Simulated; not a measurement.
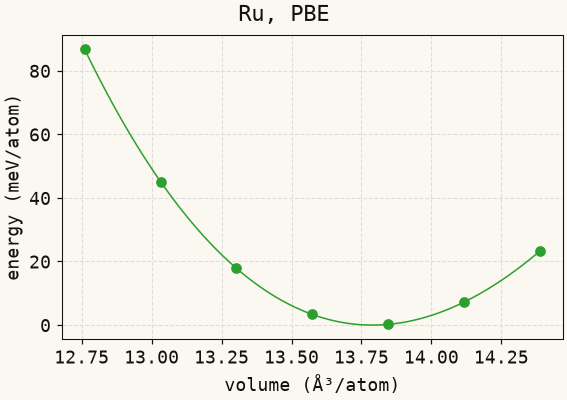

The picture above shows the energy against volume for Ru, space group P6_3/mmc (No. 194).

Cell as given: a = 2.706 Å, b = 2.706 Å, c = 4.282 Å, α = 90.00°, β = 90.00°, γ = 120.00°; 2 atoms.

Method: plane-wave DFT, no spin polarisation; energies at scaled volumes of the given cell, shape and fractions fixed, counted from the fit's minimum, third-order Birch-Murnaghan fit. Level: PBE.

```tsv
setting	value
k mesh	11×11×6
occupations	Fermi–Dirac
smearing width	0.05 eV
potentials	PseudoDojo stringent
wave cutoff	1143 eV
density cutoff	4572 eV
```

The numbers behind the figure:

```json
{"volume (Å³/atom)": "12.76", "energy (meV/atom)": "86.78"}
{"volume (Å³/atom)": "13.03", "energy (meV/atom)": "45.14"}
{"volume (Å³/atom)": "13.30", "energy (meV/atom)": "17.84"}
{"volume (Å³/atom)": "13.57", "energy (meV/atom)": "3.33"}
{"volume (Å³/atom)": "13.85", "energy (meV/atom)": "0.23"}
{"volume (Å³/atom)": "14.12", "energy (meV/atom)": "7.29"}
{"volume (Å³/atom)": "14.39", "energy (meV/atom)": "23.41"}
```

Keep in mind: the atomic fractions, and in a volume scan the shape, are frozen while scaling, which makes layered, chain and framework solids too stiff.

Timing: the PBE equation of state behind this (2 atoms in its input) needed 24 s of wall time on 2 threads of Arm Neoverse V2. The host was shared, so the time is rough. The program was a development build.
